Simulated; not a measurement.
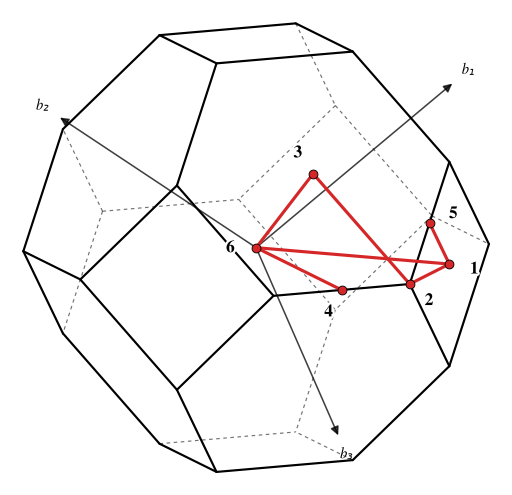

The first Brillouin zone of a face-centred cubic lattice (cF; extended symbol cF2) is drawn with its special points numbered. Crystal: ZrS, the end point of a relaxation with DFT r2SCAN, scalar-relativistic, plane waves, PAW. All values are computed from the atomic coordinates in the standard setting (tolerance 0.002 Å).

a = 5.225 Å, b = 5.225 Å, c = 5.225 Å, α = 90.00°, β = 90.00°, γ = 90.00°.

Labels and path follow the convention of Hinuma et al. (2017), as computed by seekpath; the arrows show the directions of the reciprocal primitive vectors b₁, b₂, b₃, in which coordinates are given.

**Give the label and coordinates of each numbered point.**

| no. | label | coordinates |
| --- | --- | --- |
| 1 | X | (1/2, 0, 1/2) |
| 2 | W | (1/2, 1/4, 3/4) |
| 3 | L | (1/2, 1/2, 1/2) |
| 4 | K | (3/8, 3/8, 3/4) |
| 5 | U | (5/8, 1/4, 5/8) |
| 6 | Γ | (0, 0, 0) |

Timing: a run of the r2SCAN cell relaxation behind this (2 atoms in its input) took 30 s of wall time on one thread of Arm Neoverse V2, with a peak memory of 0.5 GiB. The host was shared, and the program was a development build.
